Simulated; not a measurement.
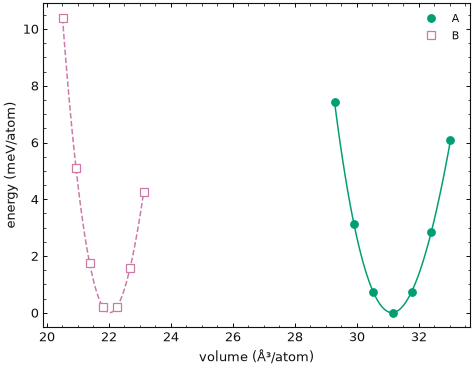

The figure compares two calculations of the energy against volume, each curve from its own zero. The first is for NaCl, space group Fm-3m (No. 225).

The cell holds 2 atoms.

Method: all-electron LAPW DFT, no spin polarisation; energies at scaled volumes of the given cell, shape and fractions fixed, counted from the fit's minimum, third-order Birch-Murnaghan fit. Level: r2SCAN.

k mesh 8×8×8; occupations Fermi–Dirac; smearing width 0.05 eV; potentials all electron LAPW, scalar relativistic; program settings basis error eV/atom 0.001.

In the second, Na is replaced by K on all its sites, which gives KCl in the same structure. The second calculation uses k mesh 7×7×7.

Which of A and B is the second calculation, and what did the change do?

A. The equilibrium volume rises from 22.03 to 31.13 Å³/atom (+41 %) and the bulk modulus falls from 27.5 to 19.1 GPa (−31 %).

V0 and the bulk modulus come from third-order Birch–Murnaghan fits.

Run times: of two timed runs behind this (r2SCAN equation of state; inputs of 2 atoms), the shorter took 24 s of wall time and the longer 33 s, on one thread of Intel Xeon Platinum 8259CL (Skylake/Cascade Lake) or Intel Xeon Platinum 8488C (Sapphire Rapids). The hosts were shared with other jobs. The program was a development build.
